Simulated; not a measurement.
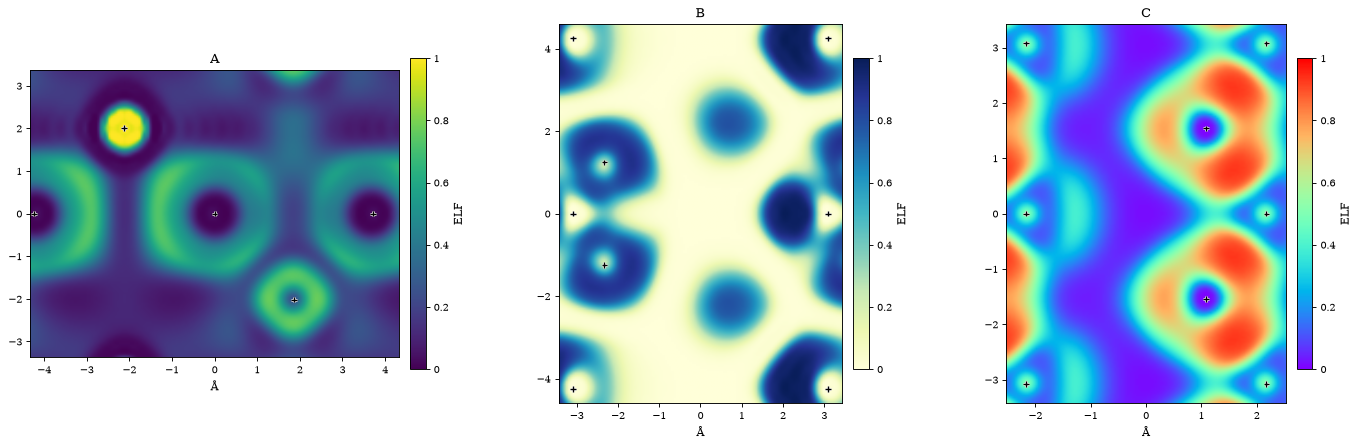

The electron localisation function of 3 systems, each on a plane through atoms (crosses mark nuclei in the plane).

Computed with DFT PBE+D3(BJ), scalar-relativistic, plane waves, PAW.

System 1: SO2, the (110) plane of the conventional cell. Space group Aea2.

```
CELL_PARAMETERS angstrom
6.09717 0.00000 0.00000
0.00000 5.90991 0.00000
0.00000 0.00000 6.18047
ATOMIC_POSITIONS crystal
S 0.00000 0.50000 0.49632
S 0.00000 0.00000 0.99632
S 0.50000 0.00000 0.49632
S 0.50000 0.50000 0.99632
O 0.13873 0.15361 0.11984
O 0.13873 0.65361 0.61984
O 0.86127 0.84639 0.11984
O 0.86127 0.34639 0.61984
O 0.36127 0.65361 0.11984
O 0.36127 0.15361 0.61984
O 0.63873 0.34639 0.11984
O 0.63873 0.84639 0.61984
```

System 2: LiTe2Mo, the (110) plane of the conventional cell. Space group P-6m2; a cell that goes back to a database of computed crystals (as listed there, or changed since), not necessarily the ambient phase; computed without spin polarisation.

```
CELL_PARAMETERS angstrom
3.49293 0.00000 0.00000
-1.74647 3.02497 0.00000
0.00000 0.00000 7.95381
ATOMIC_POSITIONS crystal
Te 0.33333 0.66667 0.76682
Te 0.33333 0.66667 0.23318
Mo 0.00000 0.00000 0.00000
Li 0.66667 0.33333 0.50000
```

System 3: SiC, the (101) plane of the conventional cell. Space group F-43m.

### Which map belongs to which system?

Panel A is system 2, LiTe2Mo: the plane holds Te, Mo and Li. Te–Mo (2.74 Å): the ELF is about 0.50 at the midpoint. Panel B is system 1, SO2: the plane holds S and O. S–O (1.46 Å): the ELF peaks at about 0.80 between the atoms: a shared but strongly polarised pair. Panel C is system 3, SiC: the plane holds Si and C. Si–C (1.88 Å): the ELF peaks at about 0.95 between the atoms (localised, covalent bonding).

Timing: 3 timed runs behind this (PBE+D3(BJ) cell relaxation; inputs of 2 to 6 atoms) took 2.2 to 33 s of wall time each, on 2 threads of Intel Xeon 6975P-C (Granite Rapids) or Intel Xeon Platinum 8488C (Sapphire Rapids). Launch command of the longest: `dft run input.yaml --threads 2 --pin off --max-ram 5120MiB --backend cpu --events-out ev --progress --plain --runs-dir out`. The hosts were shared with other jobs. The program was a development build.
